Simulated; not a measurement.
System: wurtzite ZnSe, space group P6_3mc, 4 atoms in the cell, relaxed with r2SCAN; a = 4.000 Å, c = 6.569 Å (hexagonal axes). Starting point: PBE, built-in PAW set, no spin polarisation, no spin-orbit coupling, 6×6×2 k mesh, 420 eV cutoff, fixed occupations. Many-body step: G0W0 with empty bands 271, screening cutoff 120 eV and frequency treatment contour deformation.

In PBE the smallest gap over these k points is 1.33 eV, with direct gaps of 1.33 eV at Γ, 3.29 eV at A and 3.99 eV at M.

What does G0W0 give?

Answer. Over the k points that were corrected, the smallest gap goes from 1.33 eV in PBE (direct at Γ) to 2.41 eV in G0W0 (direct at Γ), a change of +1.08 eV (+81 %). Counted from the valence top, the lowest empty level moves by +1.08 eV at Γ, +1.09 eV at A and +0.90 eV at M; over the 11 points that were corrected the shifts run from +0.72 to +1.11 eV: a spread of 0.39 eV on a mean of 0.99 eV, so one scissor shift doesn't describe this level. Only two empty levels a point were corrected, so a higher one could drop under them. The top filled level also moves against the valence top, by −0.14 eV at K. The quasiparticle weight (renormalisation factor) lies between 0.74 and 0.79 for the top filled and first empty levels.

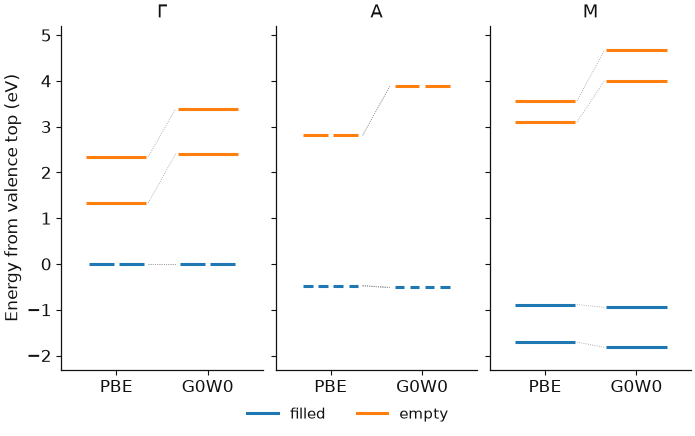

Levels at Γ, A and M in PBE and in G0W0, each set counted from its own valence top. Degenerate partners of corrected states are drawn at the same energy.

```
k point  PBE direct gap (eV)  G0W0 direct gap (eV)
      Γ                 1.33                  2.41
      A                 3.29                  4.41
      M                 3.99                  4.95
```

The k mesh is coarse (spacing up to 0.48 Å⁻¹), so the values aren't converged. The filled d shell of Zn makes such GW gaps lie low. Spin-orbit coupling is left out, which matters for Se. The usual form of ZnSe is zincblende. Bands, cutoffs and mesh are finite, so these values aren't at the basis limit.

Run time: the run behind this (4 atoms in its input) took 11 min of wall time on 2 threads of Arm Neoverse N1. Launch command: `dft run input.yaml --threads 2 --pin off --max-ram 2211MiB --backend cpu --events-out ev --progress --plain --runs-dir out`. The host was shared, so the time is rough. The program was a development build.
